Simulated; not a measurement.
**Single-point calculation of C**

- system: C (slab, 6 atoms in the cell)
- method: DFT PBE+D3(BJ), scalar-relativistic, plane waves, PAW, no spin polarisation

The structure derives from a Materials Project entry.

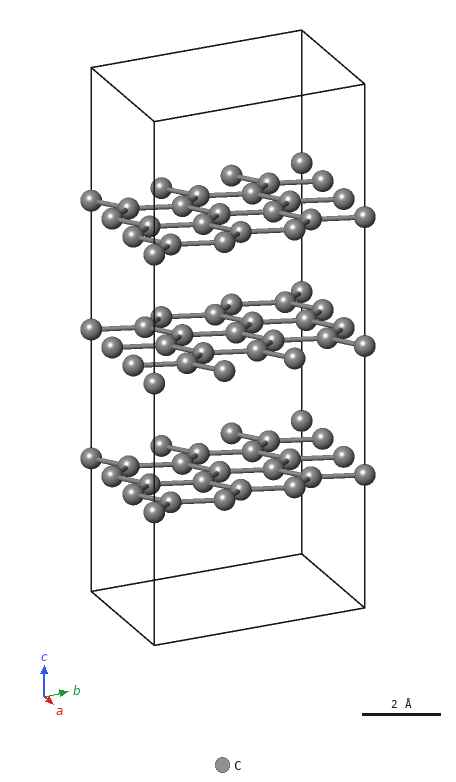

The structure (ball-and-stick view of the 3 × 3 repeat of the cell, with the vacuum cut short, seen slightly off an axis). Near neighbours in the crystal (not all of them lie inside the picture): C has 3 C at 1.42 Å.

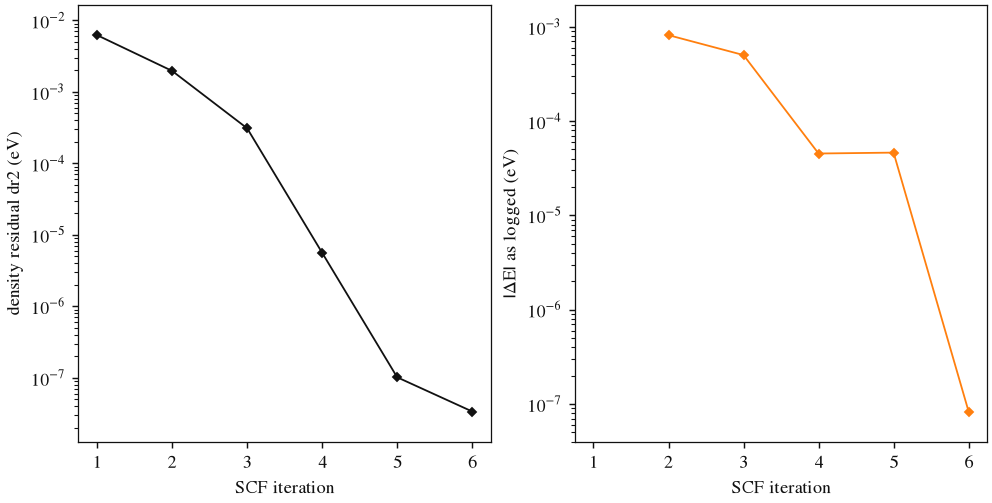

Convergence of the self-consistent field: density residual dr2 and size of the energy change against the SCF iteration. The residual falls at every step.

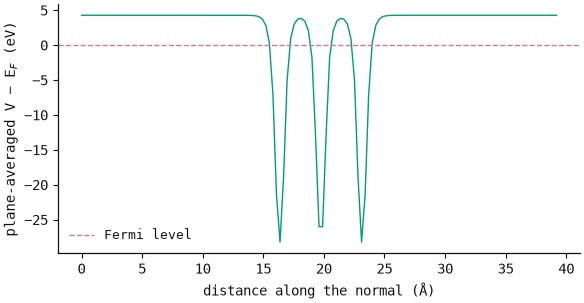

Plane average of the electrostatic potential energy of an electron across the cell, from the Fermi level. The vacuum level lies 4.28 eV above the Fermi level.

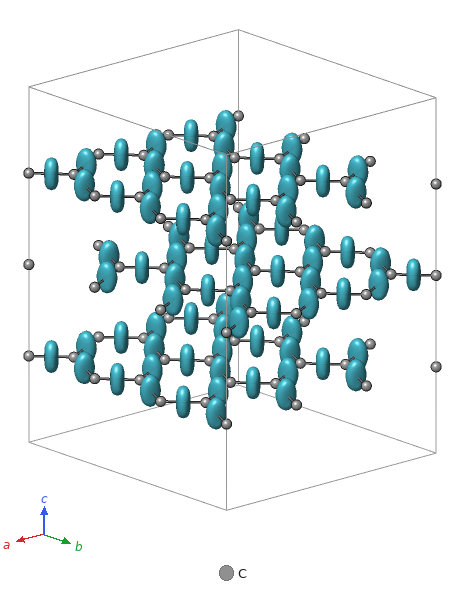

Isosurface of the ELF at 0.85 (cyan), seen at an oblique angle. Only the valence region is drawn (cores and ρ < 0.01 e/Å³ removed). Sticks mark near contacts. Counts are for one cell; the picture repeats the cell along the surface. Along the contacts the grid gives the following. C–C (1.42 Å): the ELF peaks at about 0.95 between the atoms, which marks a shared electron pair. The plotted fields are those of the smooth pseudo-waves, so they aren't physical inside the PAW spheres.

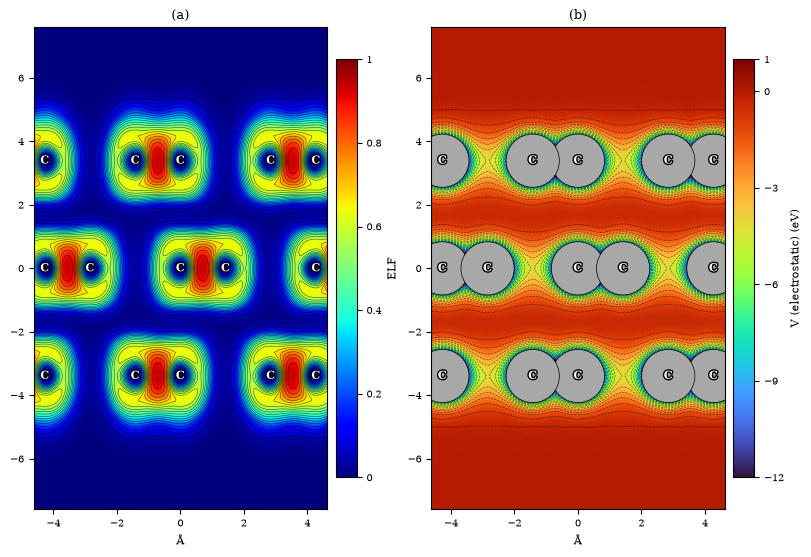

(a) ELF; (b) electrostatic potential energy of an electron on the (110) plane of the calculation cell, a cut from vacuum to vacuum. Grey discs, where drawn, cover atomic cores. The plane passes through C nuclei. C–C (1.42 Å): the ELF peaks at about 0.95 between the atoms (localised, shared-pair bonding).

The input that produced these results follows, with the program's output.

Input file
```yaml
crystal:
  lattice:
    - [2.4651680862, 0.0, 0.0]
    - [-1.2325840431, 2.1348981873, 0.0]
    - [0.0, 0.0, 39.4883459114]
  atoms:
    - { symbol: C, position: [0.0, 0.0, 0.414119026] }
    - { symbol: C, position: [0.6666666667, 0.3333333333, 0.4141082051] }
    - { symbol: C, position: [0.0, 0.0, 0.5] }
    - { symbol: C, position: [0.3333333333, 0.6666666667, 0.5] }
    - { symbol: C, position: [0.0, 0.0, 0.585880974] }
    - { symbol: C, position: [0.6666666667, 0.3333333333, 0.5858917949] }
  periodic: [true, true, false]
basis:
  ecutwfc: 420
kpoints:
  mp_grid: { grid: [18, 18, 1] }
  band_path:
    path:
      - [0.0, 0.0, 0.0]
      - [0.05, 0.0, 0.0]
      - [0.1, 0.0, 0.0]
      - [0.15, 0.0, 0.0]
      - [0.2, 0.0, 0.0]
      - [0.25, 0.0, 0.0]
      - [0.3, 0.0, 0.0]
      - [0.35, 0.0, 0.0]
      - [0.4, 0.0, 0.0]
      - [0.45, 0.0, 0.0]
      - [0.5, 0.0, 0.0]
      - [0.4833333333, 0.0333333333, 0.0]
      - [0.4666666667, 0.0666666667, 0.0]
      - [0.45, 0.1, 0.0]
      - [0.4333333333, 0.1333333333, 0.0]
      - [0.4166666667, 0.1666666667, 0.0]
      - [0.4, 0.2, 0.0]
      - [0.3833333333, 0.2333333333, 0.0]
      - [0.3666666667, 0.2666666667, 0.0]
      - [0.35, 0.3, 0.0]
      - [0.3333333333, 0.3333333333, 0.0]
      - [0.3, 0.3, 0.0]
      - [0.2666666667, 0.2666666667, 0.0]
      - [0.2333333333, 0.2333333333, 0.0]
      - [0.2, 0.2, 0.0]
      - [0.1666666667, 0.1666666667, 0.0]
      - [0.1333333333, 0.1333333333, 0.0]
      - [0.1, 0.1, 0.0]
      - [0.0666666667, 0.0666666667, 0.0]
      - [0.0333333333, 0.0333333333, 0.0]
    npoints: 1
hamiltonian:
  xc: pbe
  dispersion: d3bj
scf:
  occupations: { method: gaussian, width: 0.1 }
  n_extra_bands: 6
output:
  forces: true
  stress: true
  eigenvalues: true
  write_density: true
  write_potential: true
  elf: true
  volumetric_format: npy
```

Run as:
```bash
dft run input.yaml --threads 1 --pin off --max-ram 2560MiB --backend cpu --events-out ev --progress --plain --runs-dir out
```

Log
```
scf.n_extra_bands = 6 over 12 filled bands (N_el = 24.0): the run solves 18 bands
Engine: dft, x86_64-unknown-linux-gnu
Pseudopotentials: kind: paw
Pseudopotential: C, paw, valence charge 4, recommended cutoff 420 eV (normal), C.paw
Functional definition: PBE
  parameter kappa = 0.804
  parameter beta = 0.06672455060314922
  exchange = pbe_x(kappa = kappa, mu = beta*pi^2/3)
  correlation = pbe_c(beta = beta)
Crystal: 6 atoms, lattice volume = 207.823 Å³
Basis set: ecut = 420 eV, 3917 PW (Γ), exchange–correlation on 36×36×540 points (8 copies of the dense FFT grid, shifted against one another)
Bands: 18, of which v1, the nominal top of the filled ones, is band 12 counted from 1 (11 counted from 0)
Symmetry: 12 space group operations
Space group: P-6m2 (ITA 187), of the structure as read, at distance tolerance 5.9e-5 Å
k-points: 37 of 324 (time reversal used)
Non-local potential: C, projectors of the file, l = 0: 2, l = 1: 2, l = 2: 1
PAW form: soft (Blöchl's): semilocal exchange-correlation on the pseudo side does not see the compensation charge
PAW one-centre angular grid: C, 110 points (default); XC on 64 Gauss nodes
Initial density: superposition of atomic densities (neutral atoms: chi_scale 0, normalization atom), corrected by the library's trained network
Initial wavefunctions: pseudopotential atomic-orbital guess
Functional: x = pbe(κ = 0.804, μ = 0.2195149727645171), c = pbe(β = 0.06672455060314922)
SCF iter   1: F=—  HF=-1506.387579 eV  |F-HF|=—  |Δ(HF+E_count)|=         —  Δρ=1.64e-3  dr2=6.20e-3  ethr=1.77e-3  ⟨swp⟩=12.0  Hψ=5773  notcnv=0
preconditioner: auto → LDOS  [metal: Δε(μ)=0.032 eV  Ē_g=15.035 eV  σ=0.100 eV  W_gap=0.18  n_scr=22 (ndim 8)  ℏωp=12.6 eV  f_vac=0.729  D(μ)=0.27/eV (n_scr^D=6)  β→1.0]
SCF iter   2: F=—  HF=-1506.388394 eV  |F-HF|=—  |Δ(HF+E_count)|=   8.15e-4  Δρ=5.90e-4  dr2=1.96e-3  ethr=2.59e-5  ⟨swp⟩=3.5  Hψ=1957  notcnv=0  defer=40
SCF iter   3: F=—  HF=-1506.387893 eV  |F-HF|=—  |Δ(HF+E_count)|=   5.01e-4  Δρ=2.16e-4  dr2=3.09e-4  ethr=8.18e-6  ⟨swp⟩=2.9  Hψ=1292  notcnv=0  defer=41
SCF iter   4: F=—  HF=-1506.387848 eV  |F-HF|=—  |Δ(HF+E_count)|=   4.53e-5  Δρ=4.99e-5  dr2=5.61e-6  ethr=1.29e-6  ⟨swp⟩=2.8  Hψ=1140  notcnv=0  defer=40
SCF iter   5: F=—  HF=-1506.387894 eV  |F-HF|=—  |Δ(HF+E_count)|=   4.63e-5  Δρ=8.15e-6  dr2=1.02e-7  ethr=2.34e-8  ⟨swp⟩=2.9  Hψ=1312  notcnv=0  defer=40
SCF iter   6: F=-1506.387895 eV  HF=-1506.387895 eV  |F-HF|=6.90e-9  |Δ(HF+E_count)|=   8.33e-8  Δρ=4.40e-6  dr2=3.39e-8  ethr=4.17e-10  ⟨swp⟩=25.3  Hψ=7677  notcnv=0
SCF 1 converged in 6 iterations: F = -1506.387895 eV  dr2 = 3.39e-8
  greatest PAW one-centre occupation: 0.673 electrons in one spin orbital (limit 2), on the C atom at site 2 (counted from 0), in its partial waves of l = 0
NSCF: frozen V_eff on 30 k-points
WARN: The output density's exchange-correlation potential varies sharply where the density is thin. Do not read a vacuum level from v_tot or v_xc, or from such a field of the output density. On a cell that repeats whose density bears no net charge and no dipole along the vacuum's axis use v_es (v_loc + v_h of the components); under efield.dipole_correction with no amplitude use v_es + v_field, which holds any external_charges[].barrier, or the levels of the report's work_function block, which leave it out; under a non-zero efield.amplitude the vacuum is tilted and has no level; on a cell that repeats and bears such a dipole with no correction it is tilted too, and efield.dipole_correction with no amplitude gives each side of its ramp a level where efield: is served; in a cell that repeats whose density bears a net charge (total_charge, or a fill off its count) it is curved and has none; of a slab under crystal.periodic whose density bears no net charge use v_es, which has a level on each side, short of where the two are joined; of another it falls or rises all the way out and has none; of a slab beside external_charges read slab_vacuum_level instead, which it has where they leave it neutral. The grid or the basis barely resolves most such structure, and the values can differ between equally converged runs; as a rule a tighter scf.convergence.dr2_threshold does not remove it. Where the density itself ripples (under the LDA too) a higher basis.ecutwfc lessens it. The files hold the spikes' plane waves up to the density's cutoff. Files: v_tot_of_output_density and the like, and their columns of v_z.tsv (output.write_potential); v_xc_of_output_density and the like, and their columns of v_comp_z.tsv (output.write_potential_components). Measured: with its Gaussian average of σ = 0.25 Å subtracted twice, the exchange-correlation potential is over 0.1 eV at 40 of the grid points where the equally averaged density (valence and model cores) is under 1e-3 e/Å³, and 0.370 eV at the most among them, at an averaged density of 1.6e-7 e/Å³. The input density's (outcome.potential() and, of a run that writes arrays, v_tot and v_xc) is over 0.1 eV, so measured, at 8 points of its own thin density, 0.265 eV at the most. See output.write_potential in the manual, Limitations
SCF converged after 6 iterations
Free energy (F): -1506.387895 eV
Harris-Foulkes:  -1506.387895 eV  (|F-HF|=6.90e-9)
Internal energy: -1506.386510 eV  (E = F + TS)
E sigma→0 (E₀):  -1506.387202 eV
Entropy (-TS):   -0.001384 eV (-0.231 meV/atom)
Fermi energy:    -4.278746 eV
--- Per-component energies (eV) ---
  E_band       = -321.909933
  E_kinetic    = 545.420570
  E_local      = -66703.453402  (includes V_loc(G=0)·N_el)
  E_nonlocal   = 163.805032
  E_hartree    = 33034.849176
  E_xc         = -287.995545
  E_vxc        = -356.566850  (∫ρ·V_xc dr)
  E_paw        = -596.064130  (= ΣΔE_a)
  E_vpaw       = -40.821380  (= ΣTr[D̂ρ^β])
  E_aug_tail   = 0.000045  (compensation charges beyond the density's cutoff)
  E_ewald      = 32337.833263
  E_disp       = -0.781519  (pairwise vdW)
  E_smearing   = -0.001384  (= −TS)
  E_closure    = -0.000000  (closes the sum)
  Σ components = -1506.387895   (vs F -1506.387895, Δ=0.00e0)
--- Forces (eV/Å), atoms counted from 1 ---
  atom   1  C      0.00000000    -0.00000000    -0.00018676
  atom   2  C     -0.00000000     0.00000000     0.00027686
  atom   3  C      0.00000000     0.00000000    -0.00000000
  atom   4  C     -0.00000000    -0.00000000     0.00000000
  atom   5  C      0.00000000    -0.00000000     0.00018676
  atom   6  C      0.00000000     0.00000000    -0.00027686
  max |Σ_I F_I| component: 1.48e-16 eV/Å
--- 2D stress c σ (N/m, compression-positive) ---
        0.018621      -0.000000       0.000000
       -0.000000       0.018621       0.000000
        0.000000       0.000000       0.000000
  P = ½ c Tr σ = 0.0186 N/m
--- Band table (eV; the first three rows and the last of 37) ---
  k-point 0: bands = ["-23.8877", "-23.7925", "-23.6923", "-12.5179", "-11.9016", "-11.2118", "-7.3077", "-7.3077", "-7.3048", "-7.3048", "-7.2948", "-7.2948", "-0.7794 (-0.7796°)", "-0.6101 (-0.6108°)", "0.3425", "0.4290", "1.0576", "1.5709"]
  k-point 1: bands = ["-23.8143", "-23.7196", "-23.6199", "-12.4290", "-11.8144", "-11.1267", "-7.6083", "-7.6029", "-7.5909", "-7.4660", "-7.4614", "-7.4500", "-0.6814 (-0.6817°)", "-0.5111 (-0.5117°)", "0.4427", "0.5302", "1.1520", "1.6706"]
  k-point 2: bands = ["-23.5946", "-23.5012", "-23.4027", "-12.1631", "-11.5536", "-10.8724", "-8.4324", "-8.4216", "-8.4046", "-7.8852", "-7.8779", "-7.8637", "-0.3877 (-0.3879°)", "-0.2141 (-0.2147°)", "0.7430", "0.8335", "1.4352", "1.9697"]
  k-point 36: bands = ["-16.9287", "-16.8694", "-16.8673", "-16.8664", "-16.8619", "-16.8062", "-14.8355", "-14.8333", "-14.8295", "-4.7104", "-4.2888", "-4.2823", "-4.2765", "-4.2674", "-3.8168", "6.0949", "6.2602", "6.5617"]
  ° read free of the cell's end (the report's vacuum.weakly_bound_levels)
```

Summary

- outcome: converged
- electrons treated: 24
- free energy: −1506.3879 eV
- vacuum level above the Fermi level, top face: 4.28 eV
- vacuum level above the Fermi level, bottom face: 4.28 eV
- Fermi energy: −4.279 eV
- gap on the k-point mesh: 0.006 eV
- gap on the band path: 0.01 eV
- vacuum level above the Fermi level (upper face): 4.28 eV
- largest force (length of the vector): under 0.001 eV/Å
- hardware: 1 thread of Intel Xeon (Granite Rapids), 192 GiB of memory available, shared host
- wall time: 13 s
- peak memory: 0.46 GiB

Remarks

The program warns: the exchange-correlation potential is rough where the density is thin.
